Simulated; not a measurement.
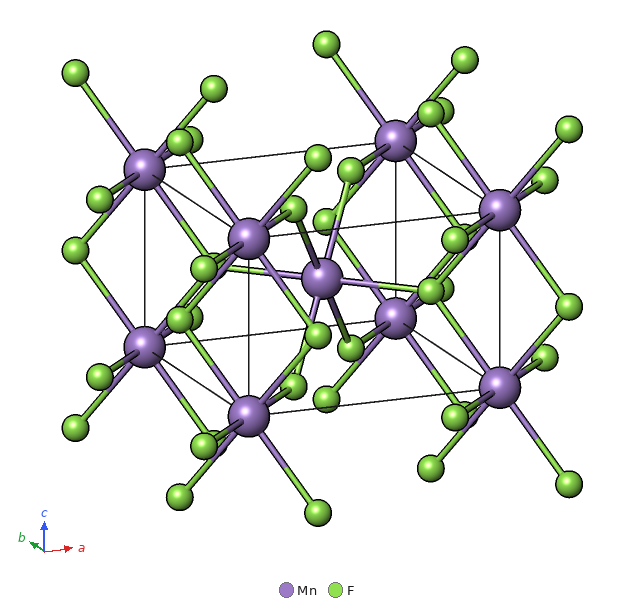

Structure drawing (ball-and-stick), viewed slightly off an axis. Thin lines show the conventional unit cell, with boundary atoms drawn in all their periodic places. Some neighbours outside the box are added.

Cell dimensions are a = 4.874 Å, b = 4.874 Å, c = 3.311 Å, α = 90.00°, β = 90.00°, γ = 90.00°.

The bonds drawn are F–Mn up to 2.55 Å (cut-off distances).

The composition is MnF₂.

What space-group symmetry does the structure have?

Answer. P4_2/mnm (No. 136), with Mn on 2a and F on 4f.

Which atoms are bonded to F?

Answer. Three Mn at about 2.1 Å.

How do the bonded atoms link up through the crystal?

Answer. The bonds build a three-dimensional framework.

It goes back to a structure as deposited in the Crystallography Open Database. Earlier steps of the study, as a rule a relaxation of our own, may have changed the cell and positions, so they can lie some per cent off the listed ones. The program was used for an electronic-structure calculation on it.

A run of the PBE single point behind this (6 atoms in its input) needed 14 s of wall time on 2 threads of AMD EPYC 7R43 (Zen 3), with a peak memory of 0.46 GiB. The host was shared, and the program was a development build.
